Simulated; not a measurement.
# Run report: Si₃N₄, geometry relaxation (part 1 of 2)

The run: geometry relaxation of Si₃N₄ (Fd-3m, 14 atoms in the cell). Method and program: DFT, PBE, plane-wave PAW, default files, scalar-relativistic, no spin polarisation.

The structure derives from an entry of the Crystallography Open Database.

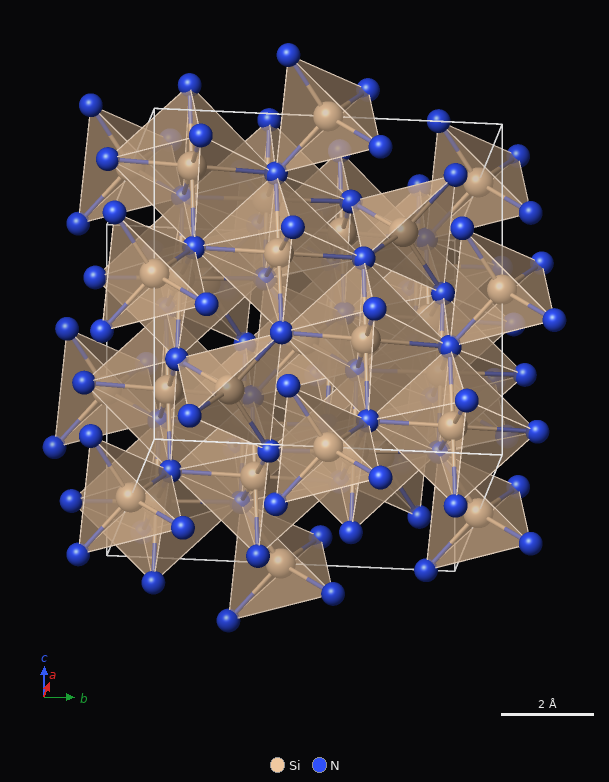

The input geometry (polyhedral view of the cell 4 times as large as that of the calculation, set on its symmetry axes, seen at an oblique angle; polyhedra are completed across the faces of the cell).

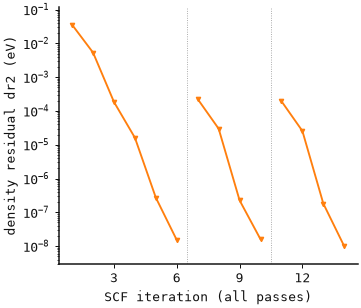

Convergence of the self-consistent field: density residual dr2 against the SCF iteration. The dotted lines part the SCF passes of the relaxation: geometry steps, rejected trials and re-solves on a re-selected basis. The passes take 6, 4 and 4 iterations.

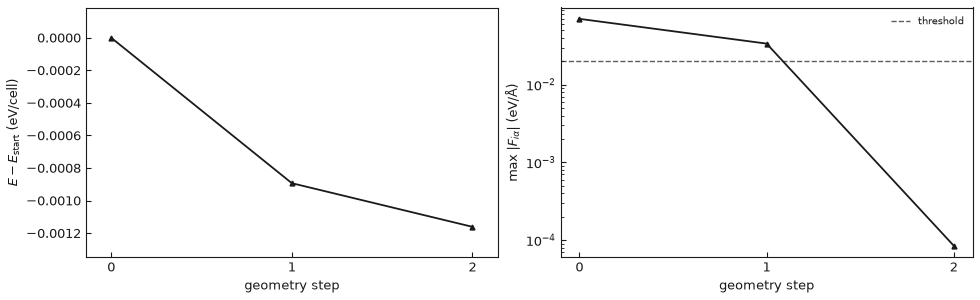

Progress of the relaxation, step by step (the first geometry is step 0 here and step 1 in the log). After 2 geometry steps the energy has fallen by 1.2 meV per cell of the calculation. The largest force component goes from 0.07 to under 0.0001 eV/Å. The atoms keep their places (all moves are under 0.005 Å). The cell stays as it was. The space group stays Fd-3m (No. 227).

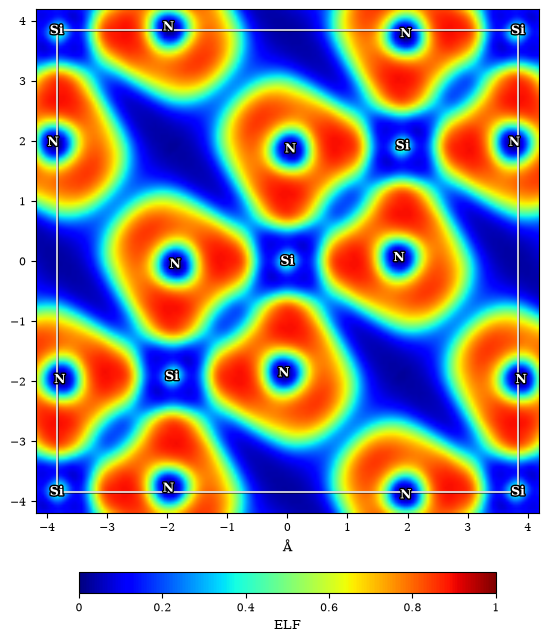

Electron localisation function on the (100) plane of the conventional cell. The plane passes through Si and N nuclei. Si–N (1.87 Å): the ELF peaks at about 0.90 between the atoms, which marks a shared but strongly polarised pair. The plotted fields are those of the smooth pseudo-waves, so they aren't physical inside the PAW spheres.

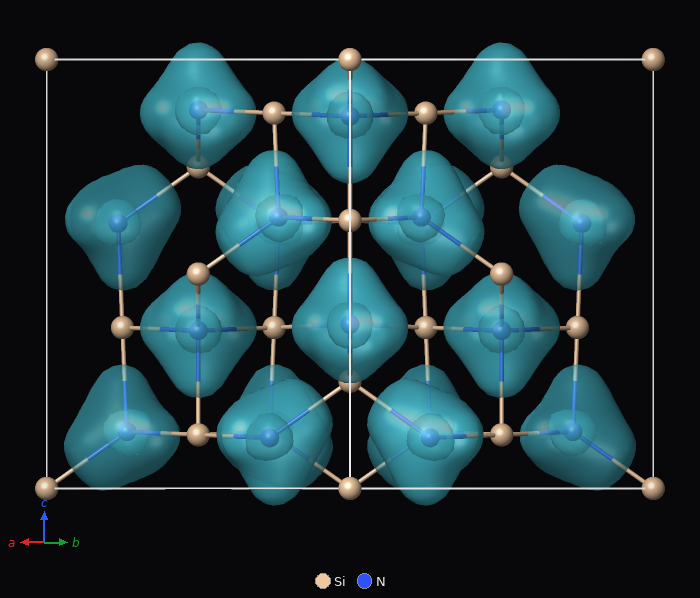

Isosurface of the electron localisation function at 0.65 (cyan), seen along [110]. Core shells and regions of very low density are left out. Sticks mark near contacts. The outline is the cell set on symmetry axes.

The input and output of the run follow.

**Input file**
```yaml
crystal:
  lattice:
    - [0.0, 3.83825, 3.83825]
    - [3.83825, 0.0, 3.83825]
    - [3.83825, 3.83825, 0.0]
  atoms:
    - { symbol: Si, position: [0.125, 0.125, 0.125] }
    - { symbol: Si, position: [0.625, 0.125, 0.125] }
    - { symbol: Si, position: [0.125, 0.125, 0.625] }
    - { symbol: Si, position: [0.125, 0.625, 0.125] }
    - { symbol: Si, position: [0.5, 0.5, 0.5] }
    - { symbol: Si, position: [0.75, 0.75, 0.75] }
    - { symbol: "N", position: [0.8824, 0.8824, 0.8824] }
    - { symbol: "N", position: [0.8972, 0.3676, 0.3676] }
    - { symbol: "N", position: [0.8824, 0.8824, 0.3528] }
    - { symbol: "N", position: [0.3676, 0.8972, 0.3676] }
    - { symbol: "N", position: [0.3528, 0.8824, 0.8824] }
    - { symbol: "N", position: [0.3676, 0.3676, 0.3676] }
    - { symbol: "N", position: [0.8824, 0.3528, 0.8824] }
    - { symbol: "N", position: [0.3676, 0.3676, 0.8972] }
kpoints:
  mp_grid: { grid: [6, 6, 6] }
scf:
  occupations: { method: fermi_dirac, width: 0.02 }
hamiltonian:
  xc: pbe
  pseudopotentials: { kind: paw }
output:
  forces: true
  stress: true
  populations: true
  efg:
    quadrupole_moments_barn: { "N": 0.02044 }
    contact_densities: true
  write_density: true
  write_potential: true
  elf: true
  volumetric_format: npy
relax:
  f_tol: 0.02
  max_steps: 60
```

Launched with:
```bash
dft run input.yaml --threads 1 --pin off --max-ram 2560MiB --backend cpu --events-out ev --progress --plain --runs-dir out
```

**Output**
```
Warning: output.stress: scf.convergence.dr2_threshold = 1e-7 eV (the SCF's general default) is looser than the 1.4e-9 eV advised for a printed stress (1e-10 eV for each atom of the cell: 14). What an SCF threshold leaves in a stress goes as its square root, and in the free energy as the threshold itself, and one threshold admits the most on a small cell: of the crystals measured, under no hybrid functional and no lock of the moments, on runs that ended without the residual-converged pass, on stresses that held no estimate of that error, the worst erred by over 100 MPa in a component at 1e-7 eV an atom and by under 5 at 1e-10. Every solve of this run answers to scf.convergence.dr2_threshold, and the tensor of one is reported: a single SCF on the reported geometry and on this run's grids (its basis.xc_grid and basis.ecutrho_ratio typed), with scf.convergence.dr2_threshold at 1.4e-9 eV or tighter, prints it and tightens no other solve. Else set scf.convergence.dr2_threshold to 1.4e-9 eV or tighter. The threshold is an SCF's pass mark: one that does not reach it within its budget of iterations ends unconverged, or closes short of it on a stop that the run arms, and scf.convergence.dr2_threshold's page says what that costs each kind of run
Engine: dft, aarch64-unknown-linux-gnu
Pseudopotentials: kind: paw
Pseudopotential: Si, paw, valence charge 4, recommended cutoff 420 eV (normal), Si.paw
Pseudopotential: N, paw, valence charge 5, recommended cutoff 420 eV (normal), N.paw
Functional definition: PBE
  parameter kappa = 0.804
  parameter beta = 0.06672455060314922
  exchange = pbe_x(kappa = kappa, mu = beta*pi^2/3)
  correlation = pbe_c(beta = beta)
Crystal: 14 atoms, lattice volume = 113.091 Å³
Basis set: ecut = 420 eV, 2229 PW (Γ), exchange–correlation on 80×80×80 points (8 copies of the dense FFT grid, shifted against one another)
Bands: 46, of which v1, the nominal top of the filled ones, is band 32 counted from 1 (31 counted from 0)
Symmetry: 48 space group operations
Space group: Fd-3m (ITA 227), of the structure as read, at distance tolerance 4.8e-5 Å
k-points: 16 of 216
Non-local potential: Si, projectors of the file, l = 0: 2, l = 1: 2, l = 2: 2
Non-local potential: N, projectors of the file, l = 0: 2, l = 1: 2, l = 2: 1
PAW form: soft (Blöchl's): semilocal exchange-correlation on the pseudo side does not see the compensation charge
PAW one-centre angular grid: Si, 110 points (default); XC on 64 Gauss nodes
PAW one-centre angular grid: N, 110 points (default); XC on 64 Gauss nodes
Initial density: superposition of atomic densities (neutral atoms: chi_scale 0, normalization atom), corrected by the library's trained network
Initial wavefunctions: pseudopotential atomic-orbital guess
Functional: x = pbe(κ = 0.804, μ = 0.2195149727645171), c = pbe(β = 0.06672455060314922)
SCF iter   1: F=—  HF=-6899.597293 eV  |F-HF|=—  |Δ(HF+E_count)|=         —  Δρ=4.36e-3  dr2=3.54e-2  ethr=1.77e-3  ⟨swp⟩=9.9  Hψ=4192  notcnv=0  defer=15
preconditioner: auto → Resta (q_TF=auto, 2.481 Å⁻¹)  ε∞=4.3  [insulator: Δε(μ)=3.513 eV  Ē_g=15.343 eV  σ=0.020 eV  W_gap=1.00  n_scr=26 (ndim 8)  ℏωp=27.9 eV  f_vac=0.000  D(μ)=0.00/eV (n_scr^D=0)  ε∞_Penn≈4.3]
SCF iter   2: F=—  HF=-6899.586041 eV  |F-HF|=—  |Δ(HF+E_count)|=   1.13e-2  Δρ=1.81e-3  dr2=5.33e-3  ethr=5.54e-5  ⟨swp⟩=3.2  Hψ=1272  notcnv=0  defer=144
SCF iter   3: F=—  HF=-6899.585501 eV  |F-HF|=—  |Δ(HF+E_count)|=   5.40e-4  Δρ=5.08e-4  dr2=1.84e-4  ethr=8.32e-6  ⟨swp⟩=2.0  Hψ=1045  notcnv=0  defer=144
SCF iter   4: F=—  HF=-6899.585565 eV  |F-HF|=—  |Δ(HF+E_count)|=   6.44e-5  Δρ=1.48e-4  dr2=1.61e-5  ethr=2.87e-7  ⟨swp⟩=2.6  Hψ=1125  notcnv=0  defer=144
iter 5 did not close the SCF: its close was put off for the readings that it lacked (scf_convergence_deferred on its scf_iter line)
SCF iter   5: F=-6899.585573 eV  HF=-6899.585573 eV  |F-HF|=2.29e-7  |Δ(HF+E_count)|=   7.88e-6  Δρ=1.95e-5  dr2=2.71e-7  ethr=2.51e-8  ⟨swp⟩=2.4  Hψ=1143  notcnv=0  defer=144
SCF iter   6: F=-6899.585574 eV  HF=-6899.585574 eV  |F-HF|=6.06e-10  |Δ(HF+E_count)|=   2.61e-7  Δρ=3.83e-6  dr2=1.51e-8  ethr=4.23e-10  ⟨swp⟩=6.5  Hψ=4371  notcnv=0
SCF 1 converged in 6 iterations: F = -6899.585574 eV  dr2 = 1.51e-8
  greatest PAW one-centre occupation: 0.792 electrons in one spin orbital (limit 2), on the N atom at site 13 (counted from 0), in its partial waves of l = 0
relax step   1: F+E_penalty+E_count = -6899.58557352 eV  Δ(F+E_penalty+E_count) = +0.000e0 eV  max|allowed force component| = 7.009e-2 eV/Å  Δτ_max = 0.0000 Å  (6 SCF iters, dr2 threshold 1.00e-5 eV, accepted)
Initial density: handed on by an earlier stage of this run
Initial wavefunctions: those handed on with the density
iter 1 solved again at ethr=3.49e-7 eV; its pass at ethr=3.10e-3 eV (dr2=2.24e-4 eV) is discarded
SCF iter   1: F=—  HF=-6899.586629 eV  |F-HF|=—  |Δ(HF+E_count)|=         —  Δρ=3.41e-4  dr2=2.24e-4  ethr=3.49e-7  ⟨swp⟩=1.1  Hψ=1881  notcnv=0  defer=144
preconditioner: auto → Resta (q_TF=auto, 2.481 Å⁻¹)  ε∞=4.3  [insulator: Δε(μ)=3.516 eV  Ē_g=15.349 eV  σ=0.020 eV  W_gap=1.00  n_scr=26 (ndim 8)  ℏωp=27.9 eV  f_vac=0.000  D(μ)=0.00/eV (n_scr^D=0)  ε∞_Penn≈4.3]
SCF iter   2: F=—  HF=-6899.586568 eV  |F-HF|=—  |Δ(HF+E_count)|=   6.05e-5  Δρ=1.41e-4  dr2=2.98e-5  ethr=3.49e-7  ⟨swp⟩=2.2  Hψ=936  notcnv=0  defer=144
SCF iter   3: F=—  HF=-6899.586467 eV  |F-HF|=—  |Δ(HF+E_count)|=   1.01e-4  Δρ=1.78e-5  dr2=2.26e-7  ethr=4.65e-8  ⟨swp⟩=2.0  Hψ=966  notcnv=0  defer=144
SCF iter   4: F=-6899.586467 eV  HF=-6899.586467 eV  |F-HF|=3.64e-9  |Δ(HF+E_count)|=   1.99e-8  Δρ=4.52e-6  dr2=1.59e-8  ethr=1.56e-10  ⟨swp⟩=8.0  Hψ=4072  notcnv=0
SCF 2 converged in 4 iterations: F = -6899.586467 eV  dr2 = 1.59e-8
relax step   2: F+E_penalty+E_count = -6899.58646696 eV  Δ(F+E_penalty+E_count) = -8.934e-4 eV  max|allowed force component| = 3.368e-2 eV/Å  Δτ_max = 0.0012 Å  (4 SCF iters, accepted)
SCF iter   1: F=—  HF=-6899.586882 eV  |F-HF|=—  |Δ(HF+E_count)|=         —  Δρ=3.18e-4  dr2=1.94e-4  ethr=2.99e-6  ⟨swp⟩=2.9  Hψ=1432  notcnv=0  defer=144
preconditioner: auto → Resta (q_TF=auto, 2.481 Å⁻¹)  ε∞=4.3  [insulator: Δε(μ)=3.514 eV  Ē_g=15.350 eV  σ=0.020 eV  W_gap=1.00  n_scr=26 (ndim 8)  ℏωp=27.9 eV  f_vac=0.000  D(μ)=0.00/eV (n_scr^D=0)  ε∞_Penn≈4.3]
SCF iter   2: F=—  HF=-6899.586829 eV  |F-HF|=—  |Δ(HF+E_count)|=   5.29e-5  Δρ=1.31e-4  dr2=2.55e-5  ethr=3.03e-7  ⟨swp⟩=2.1  Hψ=1213  notcnv=0  defer=144
SCF iter   3: F=—  HF=-6899.586735 eV  |F-HF|=—  |Δ(HF+E_count)|=   9.49e-5  Δρ=1.70e-5  dr2=1.81e-7  ethr=3.98e-8  ⟨swp⟩=2.0  Hψ=967  notcnv=0  defer=144
SCF iter   4: F=-6899.586735 eV  HF=-6899.586735 eV  |F-HF|=7.28e-10  |Δ(HF+E_count)|=   2.34e-8  Δρ=3.46e-6  dr2=9.88e-9  ethr=1.56e-10  ⟨swp⟩=7.9  Hψ=4062  notcnv=0
SCF 3 converged in 4 iterations: F = -6899.586735 eV  dr2 = 9.88e-9
relax step   3: F+E_penalty+E_count = -6899.58673454 eV  Δ(F+E_penalty+E_count) = -2.676e-4 eV  max|allowed force component| = 8.494e-5 eV/Å  Δτ_max = 0.0011 Å  (4 SCF iters, accepted)
NSCF: frozen V_eff on 16 k-points
the band table was solved once a step of the walk had ended and its energy, with any forces and stress, was formed, with the checks that follow a solve (4153 applications of the Hamiltonian). They found nothing against the state; the energy, forces and stress were not computed again (output.eigenvalues in the input reference)
SCF converged after 4 iterations
Free energy (F): -6899.586735 eV
Harris-Foulkes:  -6899.586735 eV  (|F-HF|=7.28e-10)
Internal energy: -6899.586735 eV  (E = F + TS)
E sigma→0 (E₀):  -6899.586735 eV
Fermi energy:    13.412217 eV
--- Per-component energies (eV) ---
  E_band       = 303.253252
  E_kinetic    = 1379.053541
  E_local      = -1446.748605  (includes V_loc(G=0)·N_el)
  E_nonlocal   = 505.389413
  E_hartree    = 482.898533
  E_xc         = -836.758085
  E_vxc        = -926.160445  (∫ρ·V_xc dr)
  E_paw        = -4100.231167  (= ΣΔE_a)
  E_vpaw       = -174.080361  (= ΣTr[D̂ρ^β])
  E_aug_tail   = 0.000865  (compensation charges beyond the density's cutoff)
  E_ewald      = -2883.191231
  E_smearing   = -0.000000  (= −TS)
  E_closure    = 0.000000  (closes the sum)
  Σ components = -6899.586735   (vs F -6899.586735, Δ=0.00e0)
--- Forces (eV/Å), atoms counted from 1 ---
  atom   1  Si    -0.00000000     0.00000000     0.00000000
  atom   2  Si    -0.00000000     0.00000000     0.00000000
  atom   3  Si    -0.00000000     0.00000000    -0.00000000
  atom   4  Si    -0.00000000     0.00000000     0.00000000
  atom   5  Si    -0.00000000     0.00000000    -0.00000000
  atom   6  Si     0.00000000    -0.00000000     0.00000000
  atom   7  N      0.00008494     0.00008494     0.00008494
  atom   8  N     -0.00008494     0.00008494     0.00008494
  atom   9  N     -0.00008494    -0.00008494     0.00008494
  atom  10  N      0.00008494    -0.00008494     0.00008494
  atom  11  N      0.00008494    -0.00008494    -0.00008494
  atom  12  N     -0.00008494    -0.00008494    -0.00008494
  atom  13  N     -0.00008494     0.00008494    -0.00008494
  atom  14  N      0.00008494     0.00008494    -0.00008494
  max |Σ_I F_I| component: 5.29e-17 eV/Å
```

A run of the calculation behind this (14 atoms in its input) took 8.1 s of wall time on one thread of Intel Xeon 6975P-C (Granite Rapids), with a peak memory of 0.47 GiB. The host was shared with other jobs. The program was a development build.
